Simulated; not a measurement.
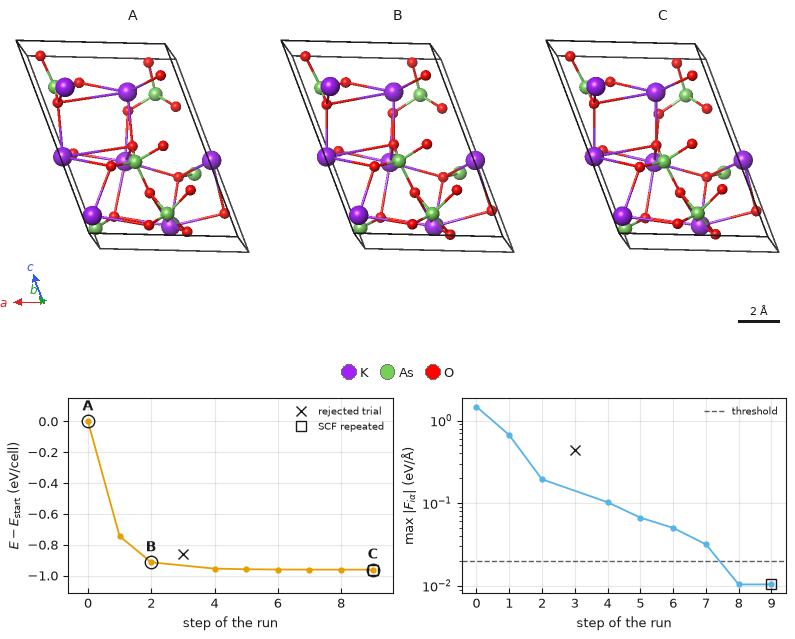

Frames of a relaxation of crystalline KAsO$_{3}$ (set up in P-1), marked on the history of the run. A ball-and-stick model of the cell of the calculation (origin shifted), seen from a free direction.

Level of theory: DFT, PBE, plane-wave PAW, default files, scalar-relativistic.

The input:
```yaml
crystal:
  lattice:
    - [7.5548151533, 0.0, 0.0]
    - [1.9628276403, 7.2953779652, 0.0]
    - [3.6951736807, -0.23456163, 9.5954102211]
  atoms:
    - { symbol: K, position: [0.9051, 0.1057, 0.8408] }
    - { symbol: K, position: [0.0949, 0.8943, 0.1592] }
    - { symbol: K, position: [0.7569, 0.2341, 0.4988] }
    - { symbol: K, position: [0.2431, 0.7659, 0.5012] }
    - { symbol: K, position: [0.3027, 0.4825, 0.8281] }
    - { symbol: K, position: [0.6973, 0.5175, 0.1719] }
    - { symbol: As, position: [0.4704, 0.9744, 0.796] }
    - { symbol: As, position: [0.5296, 0.0256, 0.204] }
    - { symbol: As, position: [0.7303, 0.7329, 0.5233] }
    - { symbol: As, position: [0.2697, 0.2671, 0.4767] }
    - { symbol: As, position: [0.819, 0.6404, 0.7976] }
    - { symbol: As, position: [0.181, 0.3596, 0.2024] }
    - { symbol: O, position: [0.5819, 0.1379, 0.764] }
    - { symbol: O, position: [0.4181, 0.8621, 0.236] }
    - { symbol: O, position: [0.2401, 0.9981, 0.885] }
    - { symbol: O, position: [0.7599, 0.0019, 0.115] }
    - { symbol: O, position: [0.5081, 0.8645, 0.6395] }
    - { symbol: O, position: [0.4919, 0.1355, 0.3605] }
    - { symbol: O, position: [0.583, 0.7856, 0.8739] }
    - { symbol: O, position: [0.417, 0.2144, 0.1261] }
    - { symbol: O, position: [0.8802, 0.8602, 0.451] }
    - { symbol: O, position: [0.1198, 0.1398, 0.549] }
    - { symbol: O, position: [0.6464, 0.6204, 0.44] }
    - { symbol: O, position: [0.3536, 0.3796, 0.56] }
    - { symbol: O, position: [0.802, 0.5774, 0.6418] }
    - { symbol: O, position: [0.198, 0.4226, 0.3582] }
    - { symbol: O, position: [0.9898, 0.7478, 0.764] }
    - { symbol: O, position: [0.0102, 0.2522, 0.236] }
    - { symbol: O, position: [0.8039, 0.4619, 0.8936] }
    - { symbol: O, position: [0.1961, 0.5381, 0.1064] }
kpoints:
  mp_grid: { grid: [3, 3, 2] }
scf:
  occupations: { method: fermi_dirac, width: 0.02 }
hamiltonian:
  xc: pbe
  pseudopotentials: { kind: paw }
output:
  forces: true
  stress: true
  populations: true
  efg:
    quadrupole_moments_barn: { K: 0.0603, As: 0.311, O: -0.02558 }
    contact_densities: true
relax:
  f_tol: 0.02
  max_steps: 60
```

Run as
```bash
dft run input.yaml --threads 1 --pin off --max-ram 3072MiB --backend cpu --events-out ev --progress --plain --runs-dir out
```

What happens along the run?

Answer. The energy falls by 0.961 eV per cell of the calculation in 7 accepted moves (9 points after the start). Largest force component: 1.5 eV/Å at the start, 0.01 eV/Å at the end. The line search rejected the trial step at point 3 of the run, counted from 0. 1 step only repeated the SCF at the same geometry. The largest moves, 0.32 Å, are those of O29 and O30. O29 goes roughly along +a. Largest moves by element: O 0.32 Å, K 0.12 Å, As 0.07 Å. The cell stays as it was. Near-neighbour distances that change, for instance: K5–O29 3.625 → 3.229 Å, K5–O24 2.783 → 2.656 Å, K3–O24 2.805 → 2.915 Å, K3–O22 2.871 → 2.783 Å. Among the angles between lasting bonds that change: O15–K1–O29 102.6° → 90.8°, O27–As11–O29 124.8° → 117.9°, O13–K1–O15 166.5° → 173.1°. The space group stays P-1 (No. 2). From step 0 to 2: O atoms move most (0.21 Å), energy −0.913 eV per cell of the calculation. From step 2 to 9: K atoms move most (0.25 Å), energy −47.3 meV per cell of the calculation.

```
step  E − E(0), meV/atom  largest force component, eV/Å                         note
   0                0.00                         1.4751                             
   1              -24.78                         0.6682                             
   2              -30.45                         0.1946                             
   3              -28.67                         0.4419                     rejected
   4              -31.80                         0.1027                             
   5              -31.94                         0.0667                             
   6              -32.00                         0.0502                             
   7              -32.02                         0.0318                             
   8              -32.02                         0.0104                             
   9              -32.02                         0.0104  same geometry, SCF repeated
```

Time and hardware: the run behind this (30 atoms in its input) took 6.2 min of wall time on one thread of Intel Xeon Platinum 8375C (Ice Lake). The host was shared with other jobs. The program was a development build.
